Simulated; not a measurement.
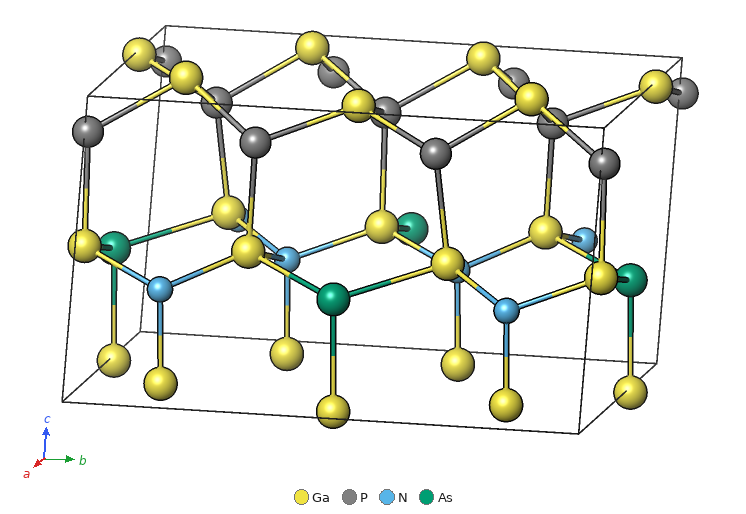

Drawn in the ball-and-stick manner and seen slightly off an axis. The edges of the conventional unit cell are marked.

The lattice constants are a = 6.306 Å, b = 10.944 Å, c = 6.313 Å, α = 90.00°, β = 109.04°, γ = 90.00°.

Connected in the drawing: As–Ga up to 3.12 Å, Ga–N up to 2.51 Å, Ga–P up to 2.92 Å (cut-off distances).

The composition is Ga$_{6}$AsP$_{3}$N$_{2}$.

Q: What are the crystal system and the lattice centring?

A: Base-centred monoclinic.

Q: To which atoms is each N bonded?

A: Each N has four Ga in a tetrahedral arrangement at about 2.0 to 2.1 Å.

Q: What is the topology of the bonding, in broad terms?

A: The bonds build a three-dimensional framework.

Origin of the cell: a structure listed in the Materials Project, with elements exchanged, so it need not be a known form of the compound. What is shown is the relaxed result from DFT PBEsol, scalar-relativistic, plane waves, PAW.

A run of the PBEsol cell relaxation behind this (12 atoms in its input) took 16 min of wall time on 2 threads of Arm Neoverse V1, with a peak memory of 1.4 GiB. The host was shared with other jobs. The program was a development build.
